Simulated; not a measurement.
Here is a crystal structure:

```xyz
12
Lattice="3.9610 0.0000 0.0000 -1.9805 3.4303 0.0000 0.0000 0.0000 24.1828" Properties=species:S:1:pos:R:3 pbc="T T T"
In    0.0000    0.0000    0.0173
In    1.9805    1.1434    5.3294
Se    0.0000    2.2869    1.3067
Se    0.0000    0.0000    4.0427
In    1.9805    1.1434    8.0782
In    0.0000    2.2869   13.3903
Se    0.0000    0.0000    9.3676
Se    1.9805    1.1434   12.1036
In    0.0000    2.2869   16.1392
In    0.0000    0.0000   21.4512
Se    1.9805    1.1434   17.4286
Se    0.0000    2.2869   20.1645
```

Before looking at a picture, describe the arrangement of atoms.

Answer. The material is InSe. Space group: R3m (No. 160). Lattice: rhombohedral (trigonal R). The cell has 12 atoms, namely 6 In, 6 Se. Each In atom has three Se and one In in a distorted tetrahedral arrangement (2.62 Å to Se, 2.75 Å to In) around it. The coordination shell of Se holds three In in a trigonal pyramidal arrangement at 2.62 Å. The bonds build InSe layers parallel to (001).

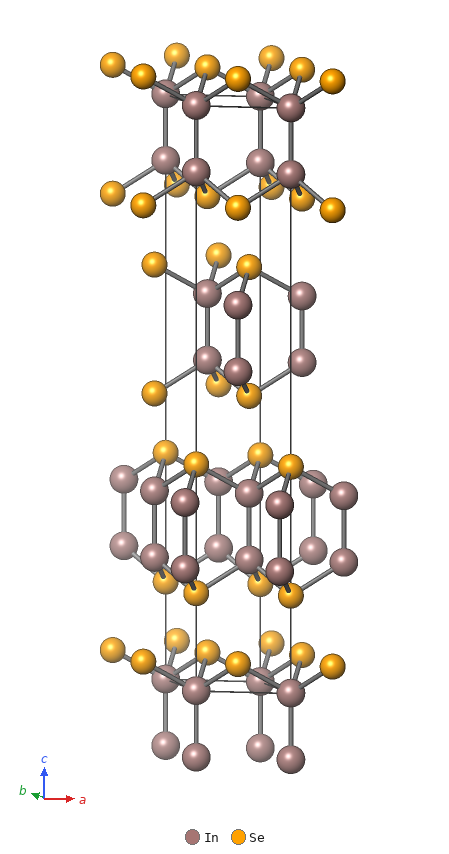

Shown here is a ball-and-stick view of the crystal, taken slightly off an axis. The lines enclose the conventional unit cell; boundary atoms appear with their images. Bonds that leave the box are completed with the atoms at their other ends. Colours: indium brown, selenium orange.

The initial geometry was an entry, possibly a prediction, of the Crystallography Open Database. This is the structure after a relaxation with the program, DFT PBEsol+D3(BJ), scalar-relativistic, plane waves, PAW.
